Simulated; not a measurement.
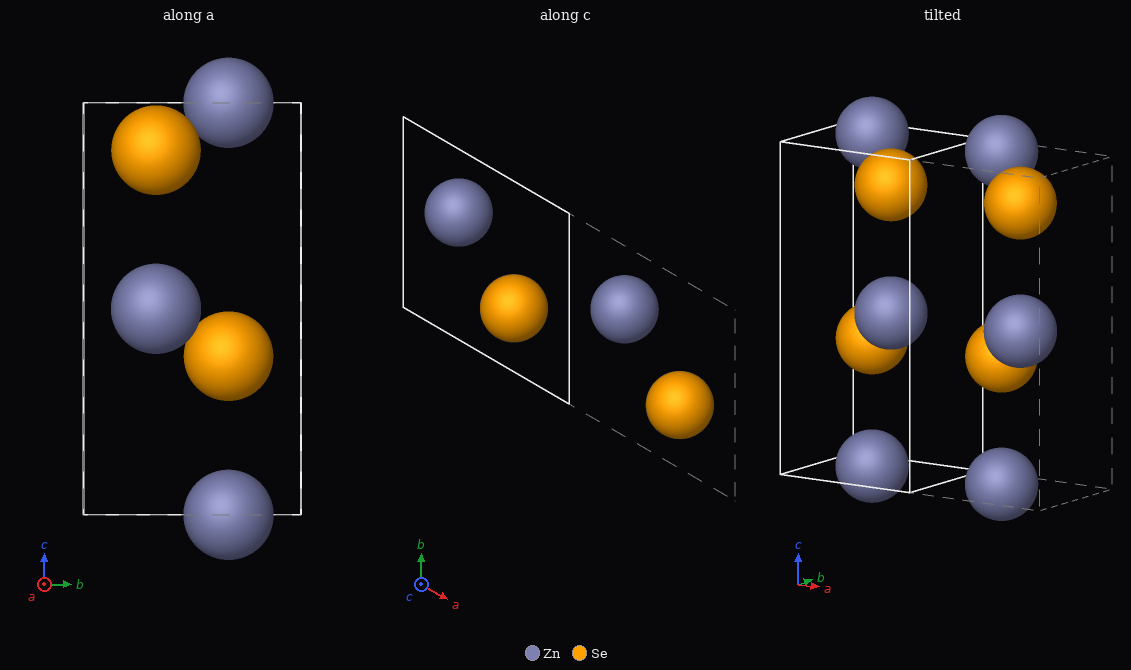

The structure above is drawn in spheres-only style and viewed along the a axis, along the c axis and slightly off an axis. The structure is repeated 2×1×1 times; solid lines mark one unit cell.

- The formula is ZnSe.
- Strictly the space group is Cmc2_1 (No. 36, within 0.01 Å). It is a distorted form of a primitive hexagonal structure, space group P6_3mc (No. 186) within 0.25 Å: wurtzite.
- Atoms per cell: 4 (2 Zn, 2 Se).
- About every Zn there are four Se in a tetrahedral arrangement. The coordination shell of Se holds four Zn in a tetrahedral arrangement.

Provenance: a structure as deposited in the Crystallography Open Database. The cell was then strained or its atoms displaced on purpose. It went into a calculation with the program.

Run time: the PBEsol single point behind this (4 atoms in its input) took 19 s (wall time) on one thread (processor not recorded). The program was a development build.
